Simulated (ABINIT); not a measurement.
**Geometry relaxation of YbS (part 4 of 4)**

YbS (Fm-3m, 2 atoms in the cell); Kohn-Sham DFT of a periodic cell, LDA, DFT+U, JTH PAW LDA v2.0, spin-polarised (ABINIT 10.8.3); cutoff 544.23 eV, 6×6×6 k-mesh, fermi-dirac of 0.05 eV, collinear spins. The structure derives from an entry of the Crystallography Open Database.

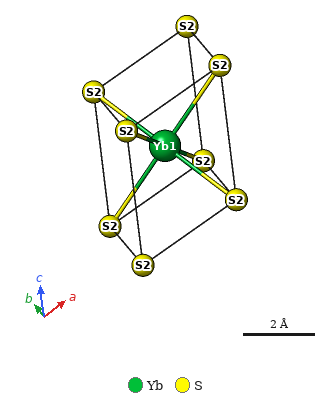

The geometry at step 2 of the log (ball-and-stick view of the cell of the calculation, seen slightly off an axis; atoms are numbered from 1 in the order of the input).

Output, continued:
```
     iter   Etot(hartree)      deltaE(h)  residm     nres2   difmagsph maxmagsph
 ETOT  1  -258.82326450818    -2.588E+02 8.960E-04 4.916E-04 1.180E-07 1.180E-07
 ETOT  2  -258.82326728309    -2.775E-06 1.651E-04 1.090E-03 1.230E-07 1.080E-07
 ETOT  3  -258.82326348836     3.795E-06 4.831E-03 9.975E-05 2.933E-07 4.013E-07
 ETOT  4  -258.82326323324     2.551E-07 7.206E-04 6.448E-06 1.780E-07 2.233E-07
 ETOT  5  -258.82326324182    -8.578E-09 2.389E-04 2.186E-06 2.588E-07 4.821E-07
 ETOT  6  -258.82326325001    -8.188E-09 6.058E-04 4.773E-06 1.498E-07 3.948E-07
 ETOT  7  -258.82326324292     7.087E-09 4.772E-04 2.532E-07 5.524E-08 4.231E-07
 ETOT  8  -258.82326324370    -7.799E-10 7.405E-05 8.377E-08 4.630E-07 4.231E-08
 ETOT  9  -258.82326324472    -1.023E-09 9.927E-04 1.218E-07 1.385E-07 9.855E-08
 ETOT 10  -258.82326324480    -7.628E-11 3.899E-04 1.199E-07 3.635E-08 6.220E-08
 ETOT 11  -258.82326324431     4.857E-10 5.165E-03 2.718E-08 1.016E-08 5.204E-08
 ETOT 12  -258.82326324427     4.667E-11 1.004E-03 3.213E-08 3.898E-08 1.306E-08
 ETOT 13  -258.82326324426     6.423E-12 1.357E-02 5.186E-10 3.678E-09 1.035E-08
 ETOT 14  -258.82326324427    -6.708E-12 2.261E-03 4.993E-09 6.134E-09 1.552E-08
 ETOT 15  -258.82326324427    -4.547E-13 2.403E-02 2.789E-10 0.000E+00 0.000E+00
 ETOT 16  -258.82326324427     4.547E-13 3.344E-03 5.096E-11 5.863E-09 1.211E-08

 At SCF step   16       nres2   =  5.10E-11 < tolvrs=  1.00E-10 =>converged.

 Cartesian components of stress tensor (hartree/bohr^3)
  sigma(1 1)=  2.26151049E-09  sigma(3 2)=  0.00000000E+00
  sigma(2 2)=  2.26151049E-09  sigma(3 1)=  0.00000000E+00
  sigma(3 3)=  2.26151049E-09  sigma(2 1)=  0.00000000E+00

--- !ResultsGS
iteration_state: {dtset: 1, itime: 5, icycle: 1, }
comment   : Summary of ground state results
lattice_vectors:
- [  0.0000000,   5.2596544,   5.2596544, ]
- [  5.2596544,   0.0000000,   5.2596544, ]
- [  5.2596544,   5.2596544,   0.0000000, ]
lattice_lengths: [   7.43827,    7.43827,    7.43827, ]
lattice_angles: [ 60.000,  60.000,  60.000, ] # degrees, (23, 13, 12)
lattice_volume:   2.9100579E+02
convergence: {deltae:  4.547E-13, res2:  5.096E-11, residm:  3.344E-03, diffor: null, }
etotal    :  -2.58823263E+02
entropy   :   0.00000000E+00
fermie    :   1.65810683E-01
cartesian_stress_tensor: # hartree/bohr^3
- [  2.26151049E-09,   0.00000000E+00,   0.00000000E+00, ]
- [  0.00000000E+00,   2.26151049E-09,   0.00000000E+00, ]
- [  0.00000000E+00,   0.00000000E+00,   2.26151049E-09, ]
pressure_GPa:  -6.6536E-05
xred      :
- [  5.0000E-01,   5.0000E-01,   5.0000E-01, Yb]
- [ -4.3136E-33,   1.2941E-32,  -4.3136E-33,  S]
cartesian_forces: # hartree/bohr
- [ -0.00000000E+00,  -0.00000000E+00,  -0.00000000E+00, ]
- [ -0.00000000E+00,  -0.00000000E+00,  -0.00000000E+00, ]
force_length_stats: {min:   0.00000000E+00, max:   0.00000000E+00, mean:   0.00000000E+00, }
...

 Integrated electronic and magnetization densities in atomic spheres:
 ------------------------------------------------------------------------------------------------------------
 Radius=ratsph(iatom), smearing ratsm=  0.0000. Diff(up-dn)=approximate z local magnetic moment.
    Atom    Radius    up_density   dn_density  Total(up+dn)  Diff(up-dn)
    1 Yb   2.50225    10.999770    10.999770     21.999539     0.000000
    2  S   1.90380     1.800625     1.800625      3.601251    -0.000000
 ------------------------------------------------------------------------------------------------------------
  Sum:                12.800395    12.800395     25.600790    -0.000000
 Total magnetization (from the atomic spheres):               -0.000000
 Total magnetization (exact up - dn):                          0.000000

 ---------- DFT+U DATA ---------------------------------------------------

 ====== For Atom     1, occupations for correlated orbitals. lpawu =   3

 Atom   1. Occ. for lpawu and for spin  1 =   6.87156
 Atom   1. Occ. for lpawu and for spin  2 =   6.87156
 => On atom   1,  local Mag. for lpawu is       -0.000000

 == Occupation matrix for correlated orbitals:

 Occupation matrix for spin  1
     0.98135    0.00000   -0.00102    0.00000    0.00000    0.00000    0.00000
     0.00000    0.98187    0.00000    0.00000    0.00000    0.00000    0.00000
    -0.00102    0.00000    0.98188    0.00000    0.00000    0.00000    0.00000
     0.00000    0.00000    0.00000    0.98057    0.00000    0.00000    0.00000
     0.00000    0.00000    0.00000    0.00000    0.98188    0.00000    0.00102
     0.00000    0.00000    0.00000    0.00000    0.00000    0.98267    0.00000
     0.00000    0.00000    0.00000    0.00000    0.00102    0.00000    0.98135

 Occupation matrix for spin  2
     0.98135    0.00000   -0.00102    0.00000    0.00000    0.00000    0.00000
     0.00000    0.98187    0.00000    0.00000    0.00000    0.00000    0.00000
    -0.00102    0.00000    0.98188    0.00000    0.00000    0.00000    0.00000
     0.00000    0.00000    0.00000    0.98057    0.00000    0.00000    0.00000
     0.00000    0.00000    0.00000    0.00000    0.98188    0.00000    0.00102
     0.00000    0.00000    0.00000    0.00000    0.00000    0.98267    0.00000
     0.00000    0.00000    0.00000    0.00000    0.00102    0.00000    0.98135

---OUTPUT-----------------------------------------------------------------------

 Cartesian coordinates (xcart) [bohr]
  5.25965441705496E+00  5.25965441705496E+00  5.25965441705496E+00
  4.53762561620943E-32 -4.53762561620943E-32  4.53762561620943E-32
 Reduced coordinates (xred)
  5.00000000000000E-01  5.00000000000000E-01  5.00000000000000E-01
 -4.31361574012897E-33  1.29408472203869E-32 -4.31361574012897E-33
 Cartesian forces (fcart) [Ha/bohr]; max,rms= 0.00000E+00 0.00000E+00 (free atoms)
 -0.00000000000000E+00 -0.00000000000000E+00 -0.00000000000000E+00
 -0.00000000000000E+00 -0.00000000000000E+00 -0.00000000000000E+00
 Gradient of E wrt nuclear positions in reduced coordinates (gred)
  0.00000000000000E+00  0.00000000000000E+00  0.00000000000000E+00
  0.00000000000000E+00  0.00000000000000E+00  0.00000000000000E+00
 Scale of Primitive Cell (acell) [bohr]
  7.43827460999468E+00  7.43827460999468E+00  7.43827460999468E+00
 Real space primitive translations (rprimd) [bohr]
  0.00000000000000E+00  5.25965441705496E+00  5.25965441705496E+00
  5.25965441705496E+00  0.00000000000000E+00  5.25965441705496E+00
  5.25965441705496E+00  5.25965441705496E+00  0.00000000000000E+00
 Unitary Cell Volume (ucvol) [Bohr^3]=  2.91005787064911E+02
 Angles (23,13,12)= [degrees]
  6.00000000000000E+01  6.00000000000000E+01  6.00000000000000E+01
 Lengths [Bohr]
  7.43827460999468E+00  7.43827460999468E+00  7.43827460999468E+00
 Stress tensor in cartesian coordinates (strten) [Ha/bohr^3]
  2.26151048582368E-09  0.00000000000000E+00  0.00000000000000E+00
  0.00000000000000E+00  2.26151048582368E-09  0.00000000000000E+00
  0.00000000000000E+00  0.00000000000000E+00  2.26151049276258E-09
 Total energy (etotal) [Ha]= -2.58823263244268E+02

 Difference of energy with previous step (new-old):
           Absolute (Ha)=-5.60789E-09
           Relative     =-2.16669E-11

 At Broyd/MD step   5, gradients are converged :
  max grad (force/stress) = 2.2615E-07 < tolmxf= 2.0000E-05 ha/bohr (free atoms)

================================================================================

 ----iterations are completed or convergence reached----

 Mean square residual over all n,k,spin=   46.186E-07; max=  33.439E-04
 reduced coordinates (array xred) for    2 atoms
       0.500000000000      0.500000000000      0.500000000000
      -0.000000000000      0.000000000000     -0.000000000000
 rms dE/dt=  0.0000E+00; max dE/dt=  0.0000E+00; dE/dt below (all hartree)
    1       0.000000000000      0.000000000000      0.000000000000
    2       0.000000000000      0.000000000000      0.000000000000

 cartesian coordinates (angstrom) at end:
    1      2.78328925284257     2.78328925284257     2.78328925284257
    2      0.00000000000000    -0.00000000000000     0.00000000000000

 cartesian forces (hartree/bohr) at end:
    1     -0.00000000000000    -0.00000000000000    -0.00000000000000
    2     -0.00000000000000    -0.00000000000000    -0.00000000000000
 frms,max,avg= 0.0000000E+00 0.0000000E+00   0.000E+00  0.000E+00  0.000E+00 h/b

 cartesian forces (eV/Angstrom) at end:
    1     -0.00000000000000    -0.00000000000000    -0.00000000000000
    2     -0.00000000000000    -0.00000000000000    -0.00000000000000
 frms,max,avg= 0.0000000E+00 0.0000000E+00   0.000E+00  0.000E+00  0.000E+00 e/A
 length scales=  7.438274609995  7.438274609995  7.438274609995 bohr
              =  3.936165409377  3.936165409377  3.936165409377 angstroms
 Fermi (or HOMO) energy (hartree) =   0.16581   Average Vxc (hartree)=  -0.38493
 Magnetization (Bohr magneton)=  1.98046024E-10
 Total spin up =  1.50000000E+01   Total spin down =  1.50000000E+01
 Eigenvalues (hartree) for nkpt=  16  k points, SPIN UP:
 kpt#   1, nband= 23, wtk=  0.00463, kpt=  0.0000  0.0000  0.0000 (reduced coord)
  -1.66332   -0.65342   -0.65342   -0.65342   -0.32546    0.08605    0.08605    0.08605
   0.13400    0.13857    0.13857    0.13857    0.16151    0.16151    0.16151    0.24557
   0.25626    0.25626    0.25626    0.29551    0.29551    0.50043    0.72576
      occupation numbers for kpt#   1
   1.00000    1.00000    1.00000    1.00000    1.00000    1.00000    1.00000    1.00000
   1.00000    1.00000    1.00000    1.00000    0.91239    0.91239    0.91239    0.00000
   0.00000    0.00000    0.00000    0.00000    0.00000    0.00000    0.00000
 prteigrs : prtvol=0 or 1, do not print more k-points.

 Eigenvalues (hartree) for nkpt=  16  k points, SPIN DOWN:
 kpt#   1, nband= 23, wtk=  0.00463, kpt=  0.0000  0.0000  0.0000 (reduced coord)
  -1.66332   -0.65342   -0.65342   -0.65342   -0.32546    0.08605    0.08605    0.08605
   0.13400    0.13857    0.13857    0.13857    0.16151    0.16151    0.16151    0.24557
   0.25626    0.25626    0.25626    0.29551    0.29551    0.50043    0.72576
      occupation numbers for kpt#   1
   1.00000    1.00000    1.00000    1.00000    1.00000    1.00000    1.00000    1.00000
   1.00000    1.00000    1.00000    1.00000    0.91239    0.91239    0.91239    0.00000
   0.00000    0.00000    0.00000    0.00000    0.00000    0.00000    0.00000
 prteigrs : prtvol=0 or 1, do not print more k-points.

--- !EnergyTerms
iteration_state     : {dtset: 1, itime: 5, icycle: 1, }
comment             : Components of total free energy in Hartree
kinetic             :  1.52487332040904E+01
hartree             :  6.72377225594791E+01
xc                  : -8.30181381967526E+00
Ewald energy        : -1.48288195992379E+02
psp_core            :  9.95023567649773E+00
local_psp           : -1.43881030767283E+02
PAW spherical_terms : -5.07888790758992E+01
internal            : -2.58823228215169E+02
'-kT*entropy'       : -3.37505942438765E-05
total_energy        : -2.58823261965764E+02
total_energy_eV     : -7.04293975079512E+03
...

--- !EnergyTermsDC
iteration_state     : {dtset: 1, itime: 5, icycle: 1, }
comment             : '"Double-counting" decomposition of free energy'
band_energy         : -5.68511324088633E+00
Ewald energy        : -1.48288195992379E+02
psp_core            :  9.95023567649773E+00
xc_dc               : -6.56988783577295E+01
PAW spherical_terms : -4.91012775791767E+01
internal            : -2.58823229493674E+02
'-kT*entropy'       : -3.37505942438765E-05
total_energy_dc     : -2.58823263244268E+02
total_energy_dc_eV  : -7.04293978558500E+03
...

--- !EnergyTermsWithPAWCore
iteration_state     : {dtset: 1, itime: 5, icycle: 1, }
comment             : 'Components of total free energy, including PAW core contributions'
Total energy        : -1.44493670584386E+04
Total energy DC     : -1.44493670597171E+04
Total energy (eV)   : -3.93187308037127E+05
Total energy DC (eV): -3.93187308071917E+05
...

 Cartesian components of stress tensor (hartree/bohr^3)
  sigma(1 1)=  2.26151049E-09  sigma(3 2)=  0.00000000E+00
  sigma(2 2)=  2.26151049E-09  sigma(3 1)=  0.00000000E+00
  sigma(3 3)=  2.26151049E-09  sigma(2 1)=  0.00000000E+00

-Cartesian components of stress tensor (GPa)         [Pressure= -6.6536E-05 GPa]
- sigma(1 1)=  6.65359356E-05  sigma(3 2)=  0.00000000E+00
- sigma(2 2)=  6.65359356E-05  sigma(3 1)=  0.00000000E+00
- sigma(3 3)=  6.65359358E-05  sigma(2 1)=  0.00000000E+00

== END DATASET(S) ==============================================================
================================================================================

 -outvars: echo values of variables after computation  --------
            acell      7.4382746100E+00  7.4382746100E+00  7.4382746100E+00 Bohr
           etotal     -2.5882326324E+02
            fcart     -0.0000000000E+00 -0.0000000000E+00 -0.0000000000E+00
                      -0.0000000000E+00 -0.0000000000E+00 -0.0000000000E+00
            rprim      0.0000000000E+00  7.0710678119E-01  7.0710678119E-01
                       7.0710678119E-01  0.0000000000E+00  7.0710678119E-01
                       7.0710678119E-01  7.0710678119E-01  0.0000000000E+00
           strten      2.2615104858E-09  2.2615104858E-09  2.2615104928E-09
                       0.0000000000E+00  0.0000000000E+00  0.0000000000E+00
           xangst      2.7832892528E+00  2.7832892528E+00  2.7832892528E+00
                       2.4012080661E-32 -2.4012080661E-32  2.4012080661E-32
             xred      5.0000000000E-01  5.0000000000E-01  5.0000000000E-01
                      -4.3136157401E-33  1.2940847220E-32 -4.3136157401E-33
 Calculation completed.
```

Trajectory as extended XYZ (Å, eV, eV/Å), 5 frames, from step=0 to step=4:
```
2
Lattice="0.0000 2.8385 2.8385 2.8385 0.0000 2.8385 2.8385 2.8385 0.0000" Properties=species:S:1:pos:R:3:forces:R:3 step=0 energy=-7042.90965
Yb    2.8385    2.8385    2.8385    0.0000   0.0000   0.0000
S     0.0000    0.0000    0.0000    0.0000   0.0000   0.0000
2
Lattice="0.0000 2.8283 2.8283 2.8283 0.0000 2.8283 2.8283 2.8283 0.0000" Properties=species:S:1:pos:R:3:forces:R:3 step=1 energy=-7042.91959
Yb    2.8283    2.8283    2.8283    0.0000   0.0000   0.0000
S     0.0000    0.0000    0.0000    0.0000   0.0000   0.0000
2
Lattice="0.0000 2.7806 2.7806 2.7806 0.0000 2.7806 2.7806 2.7806 0.0000" Properties=species:S:1:pos:R:3:forces:R:3 step=2 energy=-7042.93971
Yb    2.7806    2.7806    2.7806    0.0000   0.0000   0.0000
S     0.0000    0.0000    0.0000    0.0000   0.0000   0.0000
2
Lattice="0.0000 2.7834 2.7834 2.7834 0.0000 2.7834 2.7834 2.7834 0.0000" Properties=species:S:1:pos:R:3:forces:R:3 step=3 energy=-7042.93978
Yb    2.7834    2.7834    2.7834    0.0000   0.0000   0.0000
S     0.0000    0.0000    0.0000    0.0000   0.0000   0.0000
2
Lattice="0.0000 2.7833 2.7833 2.7833 0.0000 2.7833 2.7833 2.7833 0.0000" Properties=species:S:1:pos:R:3:forces:R:3 step=4 energy=-7042.93979
Yb    2.7833    2.7833    2.7833    0.0000   0.0000   0.0000
S     0.0000    0.0000    0.0000    0.0000   0.0000   0.0000
```

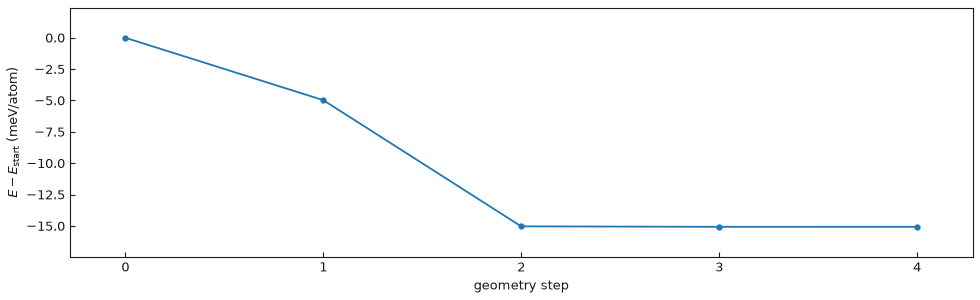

Progress of the relaxation, step by step (steps are counted from 0).

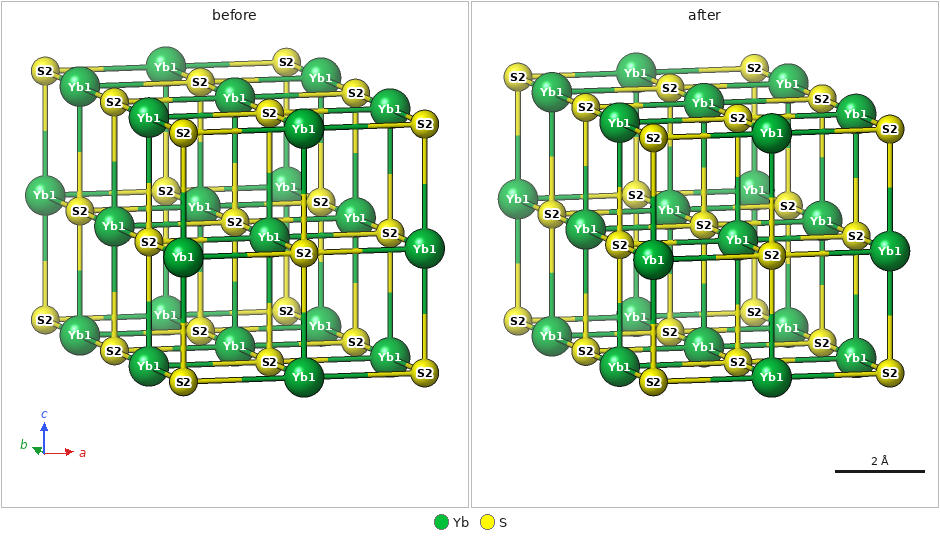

Before (left) and after (right) the relaxation, at one scale (ball-and-stick view of the cell 4 times as large as that of the calculation, set on its symmetry axes, repeated 1 × 2 × 1, seen slightly off an axis). No atom moves by more than 0.005 Å relative to the cell. The volume changes by −5.7 %, with a = b = c 5.677 → 5.567 Å (−1.9 %). Among the contacts that change: Yb1–S2 2.838 → 2.783 Å. The space group stays Fm-3m (No. 225). The energy falls by 15.1 meV per atom in 4 geometry steps. All forces vanish by symmetry, so only the cell relaxes. (Atoms are counted from 1 in the order of the input.)

This output came from the following input.

The input:
```
# Pseudopotentials
pp_dirpath "./"
pseudos "Yb.LDA_PW-JTH.xml, S.LDA_PW-JTH.xml"

# Structure
acell 3*1.0
rprim
     0.0000000000     5.3639876048     5.3639876048
     5.3639876048     0.0000000000     5.3639876048
     5.3639876048     5.3639876048     0.0000000000
ntypat 2
znucl 70 16
natom 2
typat 1 2
chkprim 0
chksymtnons 0
tolsym 1.0e-6
xred
            1/2            1/2            1/2
            0.0            0.0            0.0

# Plane-wave basis
ecut 20.0
pawecutdg 40.0
ecutsm 0.5

# k points
kptopt 1
ngkpt 6 6 6
nshiftk 1
shiftk 0.0 0.0 0.0

# Exchange and correlation
ixc 7

# Bands and occupations
nband 23
occopt 3
tsmear 0.05 eV

# Spin
nsppol 2
spinat
     0.0000000000     0.0000000000     1.0000000000
     0.0000000000     0.0000000000     0.0000000000

# DFT+U
usepawu 1
lpawu 3 -1
upawu 7.0 0.0 eV
jpawu 0.0 0.0 eV

# SCF cycle
nstep 80
tolvrs 1.0e-10

# Output
iomode 3
prteig 0
prtebands 0
prtwf 0
prtden 0

# Relaxation
ionmov 2
optcell 2
ntime 50
tolmxf 2.0e-5
dilatmx 1.08
```

Run as:
```bash
abinit run.abi > log 2>&1
```

Summary:

| quantity | value |
| --- | --- |
| outcome | converged |
| space group (tolerance 0.01 Å) | Fm-3m (225) |
| electrons treated | 30 |
| free energy | −7042.9398 eV |
| Fermi energy | 4.512 eV |
| gap on the k-point mesh | 0.23 eV |
| net moment of the cell | 0.00 μB |
| pressure | 0.00 GPa |
| final volume | 43.12 Å³ |
| largest force (length of the vector) at the end | under 0.001 eV/Å |
| final cell | a = 3.936 Å, b = 3.936 Å, c = 3.936 Å, α = 60.00°, β = 60.00°, γ = 60.00° |
| hardware | 1 thread of Arm Neoverse V1, 112 GiB of memory available, shared host |
| wall time | 8.9 min |
| peak memory | 0.17 GiB |

Notes:

DFT+U on an f shell has many self-consistent states, and spin–orbit coupling is left out here.
